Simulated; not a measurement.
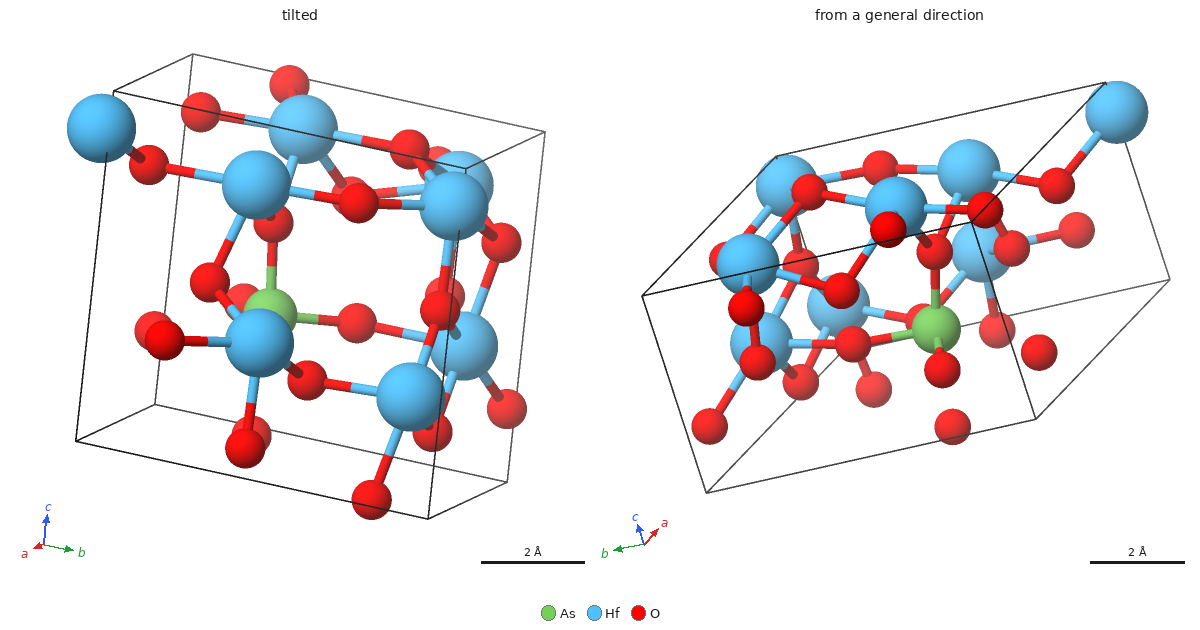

An orthographic ball-and-stick view of the structure, slightly off an axis and from a general direction. The frame is the supercell; atoms at its boundary are shown with their periodic copies. The host is HfO$_{2}$, in a cell of 24 sites, and the cell is neutral.

What imperfection does the supercell contain?

Arsenic on a hafnium site (a substitutional impurity). It is bonded to three O in a trigonal pyramidal arrangement at about 1.8 Å. Not all metal-metal contacts are counted.

All computed values are from the program, DFT PBEsol, scalar-relativistic, plane waves, PAW. Settings: plane waves up to 420 eV, k-point mesh 2×2×2, Gaussian smearing of 0.02 eV, collinear spins.

Does the defect carry a magnetic moment?

Yes, 1.0 μB in the cell.

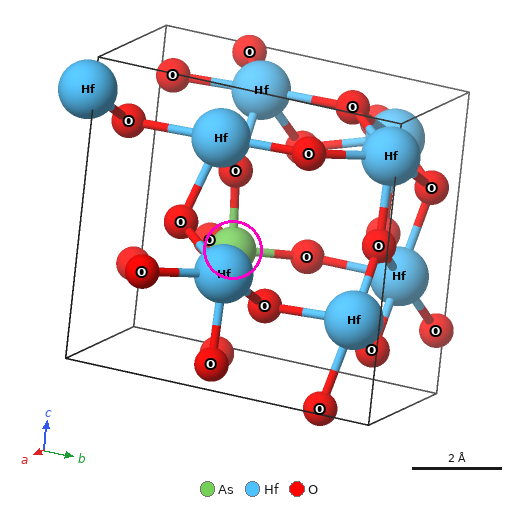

The same cell with a ring at the defect's site.

The atoms were relaxed in the host's cell with DFT PBEsol, scalar-relativistic, plane waves, PAW.

Cost: the PBEsol relaxation behind this (24 atoms in its input) needed 2.7 min on 8 threads of Arm Neoverse N1, with a peak memory of 2 GiB. Command: `dft run input.yaml --threads 8 --pin off --max-ram 16384MiB --backend cpu --events-out ev --progress --plain --runs-dir out`. The machine was shared, and the program was a development build.
